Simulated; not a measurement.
Consider La2O3.

```
La O
1.0
     6.37027    0.00000    0.00000
    -3.18514    5.51682    0.00000
     0.00000    0.00000    3.28989
La O
2 3
Direct
  0.66667 0.33333 0.49810
  0.33333 0.66667 0.50190
  0.50461 0.00000 0.00000
  0.00000 0.50461 0.00000
  0.49539 0.49539 0.00000
```

Space group P321; a cell that goes back to a database of computed crystals (as listed there, or changed since), not necessarily the ambient phase; computed pressure about −5 GPa in this cell.

All numbers below come from Kohn-Sham DFT of a periodic cell, LDA, built-in PAW.

What will maps of the valence pseudo-density and electron localisation function show?

Answer. La–O (2.47 Å): ρ is about 0.42 e/Å³ halfway; the ELF is about 0.25 at the midpoint: a largely ionic contact.

Does the calculation make it a metal, or give it a gap?

Answer. It is gapped, with a Kohn–Sham gap of 1.5 eV on the k-point mesh, an upper bound to the gap of this method.

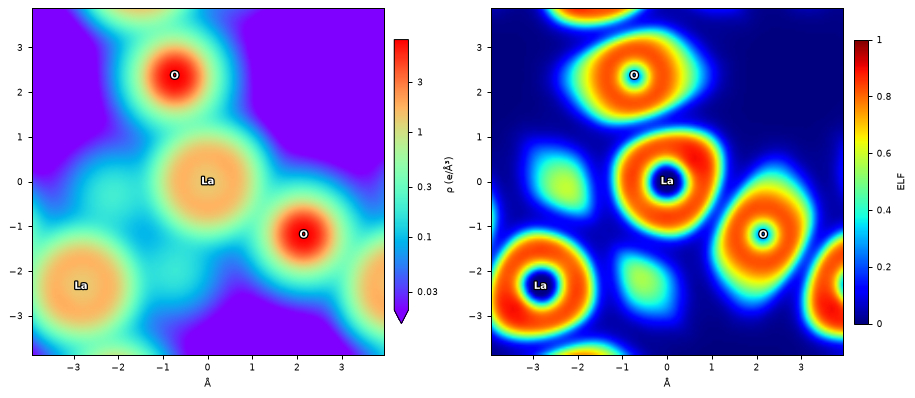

Computed valence pseudo-density and electron localisation function on the (111) plane of the conventional cell, in this order. 

The density is the valence pseudo-density of a PAW calculation; it isn't the true density close to the nuclei.

Time and hardware: a run of the LDA band structure behind this (5 atoms in its input) took 30 s on one thread of Intel Xeon at 2.3 GHz, with a peak memory of 0.54 GiB. The command was `dft run input.yaml --threads 1 --pin off --max-ram 3584MiB --backend cpu --events-out ev --progress --plain --runs-dir out`. The host was shared, so the time is rough. The program was a development build.
